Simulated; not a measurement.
# Single-point calculation, with input and output: C (part 2 of 2)

Continued. System: C (slab, 24 atoms in the cell). Method: DFT PBEsol, scalar-relativistic, plane waves, PAW, spin-polarised; cutoff 420 eV, 14×3×1 k-mesh, Gaussian smearing of 0.1 eV, collinear spins. The structure derives from an entry of the Crystallography Open Database. It belongs to a series of runs on one base structure; here: spin: collinear.

Geometry of the input (Å; fractional positions):
```
2.4589  0.0000  0.0000
-1.2295  11.1573  0.0000
0.0000  0.0000  26.8128
C  0.9233  0.8465  0.2797
C  0.5868  0.1737  0.2976
C  0.4253  0.8506  0.3061
C  0.0889  0.1777  0.3240
C  0.4293  0.8587  0.3590
C  0.0929  0.1858  0.3768
C  0.9314  0.8628  0.3854
C  0.5949  0.1899  0.4032
C  0.9354  0.8708  0.4382
C  0.5990  0.1980  0.4561
C  0.4375  0.8749  0.4647
C  0.1010  0.2020  0.4825
C  0.4415  0.8830  0.5175
C  0.1050  0.2101  0.5353
C  0.9435  0.8870  0.5439
C  0.6071  0.2142  0.5618
C  0.9476  0.8951  0.5968
C  0.6111  0.2222  0.6146
C  0.4496  0.8992  0.6232
C  0.1132  0.2263  0.6410
C  0.4536  0.9072  0.6760
C  0.1172  0.2344  0.6939
C  0.9557  0.9113  0.7024
C  0.6192  0.2385  0.7203
```

## Output, continued
```
--- Per-component energies (eV) ---
  E_band       = -984.083576
  E_kinetic    = 2159.339869
  E_local      = -48917.943000  (includes V_loc(G=0)·N_el)
  E_nonlocal   = 657.692973
  E_hartree    = 23344.715099
  E_xc         = -1133.642270
  E_vxc        = -1408.023722  (∫ρ·V_xc dr)
  E_paw        = -2289.650012  (= ΣΔE_a)
  E_vpaw       = -164.583374  (= ΣTr[D̂ρ^β])
  E_aug_tail   = 0.000194  (compensation charges beyond the density's cutoff)
  E_efield     = 0.000000  (sawtooth field / dipole correction)
  E_vefield    = 0.000000  (∫n·V_field dr)
  E_ewald      = 20271.358972
  E_core_change = 0.506412  (= ΣΔE_core)
  E_smearing   = -0.008557  (= −TS)
  E_closure    = -0.000000  (closes the sum)
  Σ components = -5907.630319   (vs F -5907.630319, Δ=0.00e0)
--- Forces (eV/Å), atoms counted from 1 ---
  atom   1  C      0.00001332     0.17128140     2.59947794
  atom   2  C      0.00001444     0.14834590     2.59939502
  atom   3  C     -0.00002078    -0.21212284    -3.26024691
  atom   4  C     -0.00002225    -0.20106245    -3.27453488
  atom   5  C      0.00002384     0.06321007     0.91232645
  atom   6  C      0.00002330     0.06328414     0.93697533
  atom   7  C     -0.00002482    -0.02502844    -0.41770547
  atom   8  C     -0.00002558    -0.02772424    -0.42805608
  atom   9  C      0.00002623     0.01730206     0.23280397
  atom  10  C      0.00002571     0.01369779     0.24273795
  atom  11  C     -0.00002584    -0.01156963    -0.19817562
  atom  12  C     -0.00002740    -0.01449618    -0.20071510
  atom  13  C      0.00002731     0.01449660     0.20071211
  atom  14  C      0.00002576     0.01156876     0.19817613
  atom  15  C     -0.00002566    -0.01369704    -0.24274375
  atom  16  C     -0.00002621    -0.01730261    -0.23280105
  atom  17  C      0.00002565     0.02772548     0.42805909
  atom  18  C      0.00002472     0.02502818     0.41770327
  atom  19  C     -0.00002345    -0.06328326    -0.93695587
  atom  20  C     -0.00002382    -0.06320960    -0.91232592
  atom  21  C      0.00002199     0.20105974     3.27452138
  atom  22  C      0.00002063     0.21212635     3.26024611
  atom  23  C     -0.00001421    -0.14834825    -2.59939929
  atom  24  C     -0.00001316    -0.17127744    -2.59947641
  max |Σ_I F_I| component: 4.49e-6 eV/Å
--- Stress (GPa, compression-positive) ---
       -0.656690      -0.000009      -0.000038
       -0.000009      -0.018512      -0.039941
       -0.000038      -0.039940      -0.697670
  P = ⅓ Tr σ = -0.4576 GPa (-4.576 kbar)
--- Band table (eV; the first three rows and the last of 44) ---
  k-point 0 ↑: bands = ["-20.8660", "-20.7835", "-20.4832", "-20.4063", "-19.7611", "-19.6917", "-18.7480", "-18.6879", "-17.4969", "-17.4467", "-16.1852", "-16.1455", "-13.7890", "-13.7645", "-11.9447", "-11.9259", "-9.8384", "-9.8247", "-9.2677", "-8.8024", "-8.5956", "-8.1889", "-7.9564", "-7.7268", "-7.7140", "-7.6570", "-7.6440", "-7.4163", "-7.3859", "-7.3739", "-6.8904", "-6.7730", "-6.7624", "-6.4098", "-6.0208", "-6.0122", "-5.6705", "-5.6049", "-5.5993", "-5.2701", "-5.2697", "-5.2638", "-4.6485", "-4.6440", "-4.4797", "-4.1838", "-3.3587", "-3.2698", "-3.2210", "-3.1395", "0.6048", "0.8831", "1.9506", "2.0188", "2.2979", "2.4369", "2.9087", "3.2383", "3.3856", "3.7464", "3.9013", "4.0212", "4.1345", "4.1657", "4.2339", "4.4392", "4.4682", "4.5342", "4.6295", "4.6945", "4.9694", "5.1327", "5.1726", "5.5566", "5.6155"]
  k-point 1 ↑: bands = ["-20.8659", "-20.7834", "-20.4832", "-20.4063", "-19.7610", "-19.6917", "-18.7480", "-18.6879", "-17.4969", "-17.4467", "-16.1852", "-16.1455", "-13.7890", "-13.7645", "-11.9447", "-11.9259", "-9.8384", "-9.8248", "-9.2670", "-8.8018", "-8.5962", "-8.1896", "-7.9560", "-7.7267", "-7.7140", "-7.6570", "-7.6440", "-7.4170", "-7.3856", "-7.3738", "-6.8899", "-6.7728", "-6.7623", "-6.4104", "-6.0208", "-6.0123", "-5.6701", "-5.6047", "-5.5993", "-5.2703", "-5.2702", "-5.2637", "-4.6487", "-4.6438", "-4.4792", "-4.1844", "-3.3582", "-3.2701", "-3.2204", "-3.1399", "0.6073", "0.8803", "2.0306", "2.1889", "2.2724", "2.6599", "3.0212", "3.0846", "3.3801", "3.3898", "3.4930", "3.7103", "3.8338", "3.8816", "4.1692", "4.3107", "4.4523", "4.5573", "4.9069", "5.0599", "5.1961", "5.2648", "5.6245", "5.7028", "5.8544"]
  k-point 2 ↑: bands = ["-20.7750", "-20.6930", "-20.3928", "-20.3164", "-19.6716", "-19.6027", "-18.6602", "-18.6005", "-17.4121", "-17.3623", "-16.1053", "-16.0660", "-13.7163", "-13.6923", "-11.8869", "-11.8688", "-9.8083", "-9.7957", "-9.1576", "-8.6932", "-8.4880", "-8.1228", "-8.1074", "-8.0822", "-7.8490", "-7.8058", "-7.7974", "-7.6483", "-7.6435", "-7.3115", "-7.1647", "-7.1530", "-6.7840", "-6.3899", "-6.3807", "-6.3055", "-5.8092", "-5.8078", "-5.5623", "-5.5074", "-5.5067", "-5.1664", "-5.0124", "-5.0069", "-4.3722", "-4.0777", "-3.3702", "-3.2858", "-3.2735", "-3.1950", "0.5893", "0.8437", "2.0035", "2.0756", "2.2499", "2.5600", "3.0289", "3.3568", "3.5020", "3.7727", "3.9356", "4.0937", "4.2055", "4.2982", "4.3477", "4.4557", "4.6022", "4.6417", "4.7518", "4.7854", "5.0952", "5.2134", "5.3434", "5.6774", "5.7045"]
  k-point 21 ↓: bands = ["-16.5121", "-16.5121", "-16.4525", "-16.4525", "-16.1299", "-16.1299", "-16.0473", "-16.0472", "-15.7139", "-15.7139", "-14.6811", "-14.6811", "-14.1320", "-14.1319", "-14.0107", "-14.0107", "-13.1134", "-13.1134", "-12.8861", "-12.8861", "-12.1777", "-12.1776", "-11.9756", "-11.9756", "-9.8198", "-9.8198", "-9.5470", "-9.5469", "-8.8426", "-8.8426", "-8.3593", "-8.3593", "-8.0907", "-8.0906", "-4.3047", "-4.3045", "-4.0721", "-4.0718", "-3.8739", "-3.8736", "-3.8262", "-3.8260", "-3.7112", "-3.7111", "-1.1172", "-1.1170", "-1.0950", "-1.0949", "-0.4810", "-0.4799", "-0.4489", "-0.4478", "0.4486", "0.4494", "0.6975", "0.6980", "0.9876", "0.9882", "1.1827", "1.1829", "1.4087", "1.4088", "6.4850", "6.4862", "6.8982", "6.8996", "7.5726", "7.5992", "7.9160", "8.1866", "8.3458", "8.4989", "8.6026", "8.7065", "8.7810"]
--- Löwdin populations: 24 sites ---
  site symbol       q [e]    m [muB]
     0      C      3.9164     1.2504
     1      C      3.9199     1.2395
     2      C      3.9865    -0.1136
     3      C      3.9901    -0.1132
     4      C      3.9605     0.1384
     5      C      3.9597     0.1339
     6      C      3.9594    -0.0310
     7      C      3.9615    -0.0315
     8      C      3.9616     0.0198
     9      C      3.9597     0.0184
    10      C      3.9604    -0.0088
    11      C      3.9622    -0.0089
    12      C      3.9622    -0.0089
    13      C      3.9604    -0.0088
    14      C      3.9597     0.0184
    15      C      3.9616     0.0198
    16      C      3.9615    -0.0315
    17      C      3.9594    -0.0310
    18      C      3.9597     0.1339
    19      C      3.9605     0.1384
    20      C      3.9901    -0.1132
    21      C      3.9865    -0.1136
    22      C      3.9199     1.2395
    23      C      3.9164     1.2504
  spilling = 0.010460 (of n_electrons = 96.000000)
```

## File populations.tsv
```
# site	symbol	l	j	q_up	q_dn
# orbitals = lowdin
# n_electrons = 96.000000
# spilling = 0.010460
0	C	0_2S	-	0.636319	0.438456
0	C	1_2P	-	1.947070	0.894555
1	C	0_2S	-	0.636275	0.439429
1	C	1_2P	-	1.943434	0.900780
2	C	0_2S	-	0.447706	0.459478
2	C	1_2P	-	1.488775	1.590570
3	C	0_2S	-	0.447733	0.459398
3	C	1_2P	-	1.490698	1.592237
4	C	0_2S	-	0.462121	0.444530
4	C	1_2P	-	1.587320	1.466485
5	C	0_2S	-	0.462225	0.444832
5	C	1_2P	-	1.584593	1.468079
6	C	0_2S	-	0.451063	0.451377
6	C	1_2P	-	1.513159	1.543814
7	C	0_2S	-	0.450941	0.451226
7	C	1_2P	-	1.514052	1.545251
8	C	0_2S	-	0.452064	0.449997
8	C	1_2P	-	1.538613	1.520889
9	C	0_2S	-	0.452201	0.450179
9	C	1_2P	-	1.536858	1.520481
10	C	0_2S	-	0.451151	0.451294
10	C	1_2P	-	1.524653	1.533326
11	C	0_2S	-	0.450994	0.451126
11	C	1_2P	-	1.525678	1.534415
12	C	0_2S	-	0.450994	0.451126
12	C	1_2P	-	1.525677	1.534415
13	C	0_2S	-	0.451151	0.451294
13	C	1_2P	-	1.524653	1.533326
14	C	0_2S	-	0.452201	0.450179
14	C	1_2P	-	1.536859	1.520480
15	C	0_2S	-	0.452064	0.449997
15	C	1_2P	-	1.538613	1.520889
16	C	0_2S	-	0.450941	0.451226
16	C	1_2P	-	1.514051	1.545252
17	C	0_2S	-	0.451063	0.451377
17	C	1_2P	-	1.513159	1.543815
18	C	0_2S	-	0.462225	0.444832
18	C	1_2P	-	1.584594	1.468078
19	C	0_2S	-	0.462121	0.444530
19	C	1_2P	-	1.587320	1.466484
20	C	0_2S	-	0.447734	0.459398
20	C	1_2P	-	1.490699	1.592238
21	C	0_2S	-	0.447706	0.459478
21	C	1_2P	-	1.488775	1.590570
22	C	0_2S	-	0.636275	0.439429
22	C	1_2P	-	1.943433	0.900779
23	C	0_2S	-	0.636319	0.438456
23	C	1_2P	-	1.947070	0.894554
```

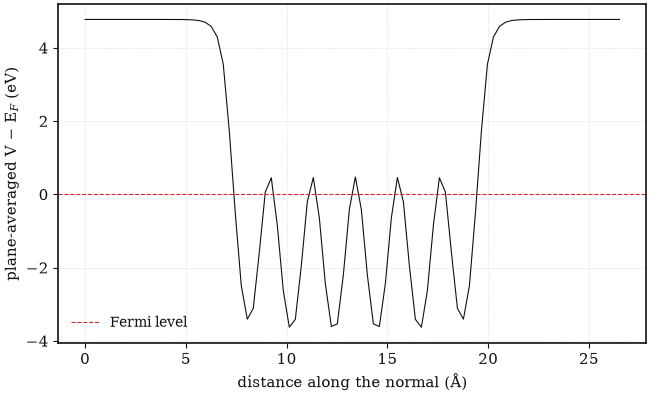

Fig. 1: Plane average of the electrostatic potential energy of an electron across the cell, from the Fermi level. The vacuum level lies 4.77 eV above the Fermi level.

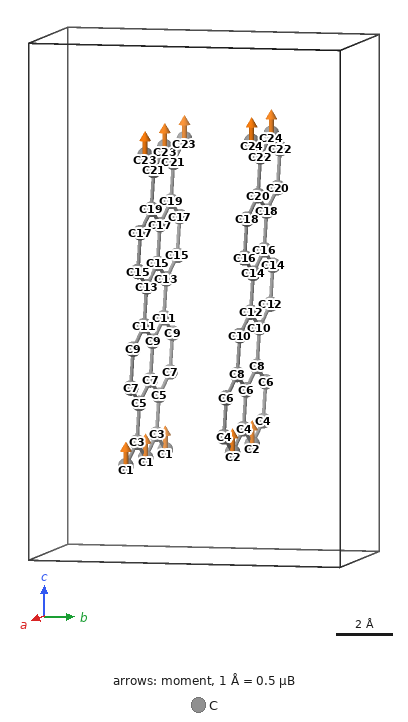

Fig. 2: Magnetic moments of the sites as orange arrows (ball-and-stick view of the 2 repeat of the cell, with the vacuum cut short, seen slightly off an axis; atoms are numbered from 1 in the order of the input); small moments hardly show. The run is collinear, so the axis drawn is arbitrary. Site moments: C1, C2, C23, C24 (0.44 μB); C5, C6, C19, C20 (0.06 μB). They are counted near the atoms and needn't add up to the moment of the cell.

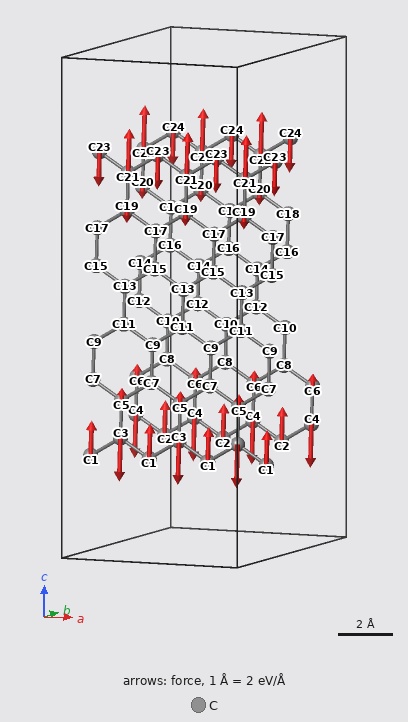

Fig. 3: Forces on the atoms as red arrows (ball-and-stick view of the 3 repeat of the cell, with the vacuum cut short, seen slightly off an axis; atoms are numbered from 1 in the order of the input); the smallest are left out. The largest act on C4, C21 (3.28 eV/Å); C3, C22 (3.27 eV/Å); C1, C2, C23, C24 (2.61 eV/Å). The geometry is not a stationary point of this energy.

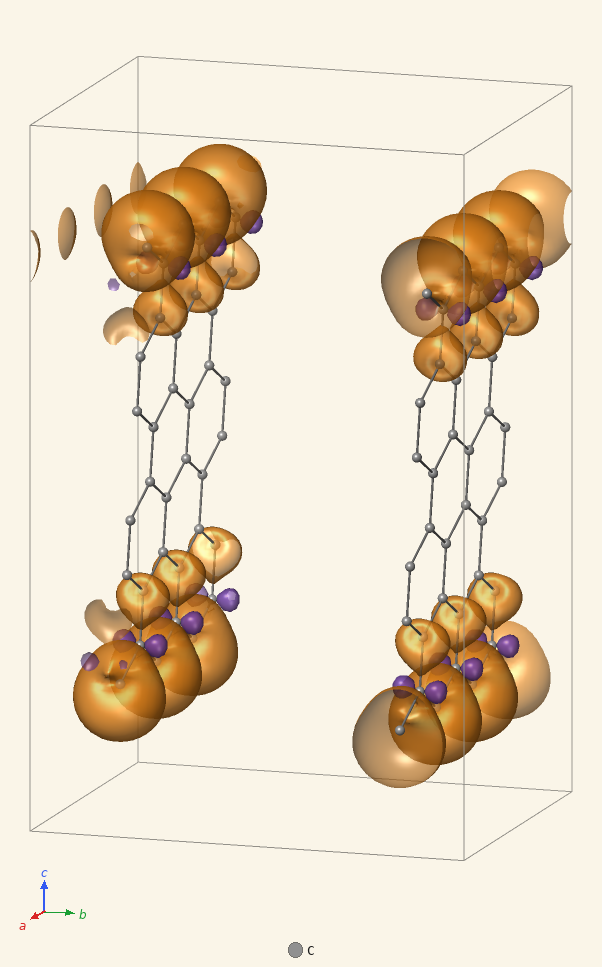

Fig. 4: Isosurfaces of the magnetisation density (up minus down) at +0.04 (orange) and −0.04 e/Å³ (purple), seen slightly off an axis. Sticks mark near contacts. The cell of the calculation (24 atoms) carries 5.0 μB net. The plotted fields are those of the smooth pseudo-waves, so they aren't physical inside the PAW spheres.

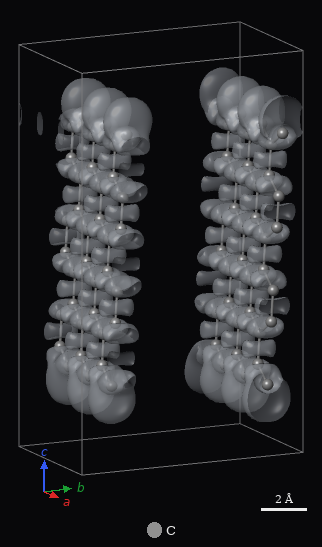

Fig. 5: Isosurface of the electron localisation function at 0.7 (grey), seen slightly off an axis. Core shells and regions of very low density are left out. Sticks mark near contacts. Profiles from the grid: C–C (1.42 Å): the ELF peaks at about 0.95 between the atoms (a shared electron pair).

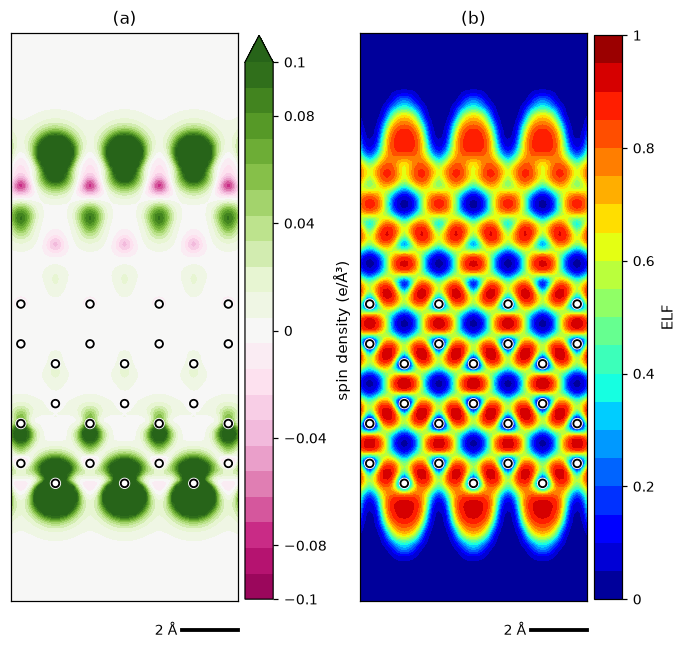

Fig. 6: (a) spin density (up minus down); (b) electron localisation function on the (010) plane of the calculation cell, a cut from vacuum to vacuum. Circles mark the nuclei in the plane (C). The cell of the calculation (24 atoms) carries 5.0 μB net.

## Summary

```csv
quantity,value
outcome,converged
electrons treated,96
free energy,−5907.6303 eV
"work function, top face",4.77 eV
"work function, bottom face",4.77 eV
Fermi energy,−1.308 eV
gap on the k-point mesh,none (metallic)
net moment of the cell,5.04 μB
integrated absolute moment,5.62 μB
work function (upper face),4.77 eV
largest force (length of the vector),3.281 eV/Å
hardware,"2 threads of AMD EPYC (Zen 5), 32 GiB of memory available, shared host"
wall time,74 s (CPU time 2.4 min)
peak memory,2.2 GiB
```

The program warns: the k-point mesh lowers the symmetry that the run can use; the exchange-correlation potential is rough where the density is thin.
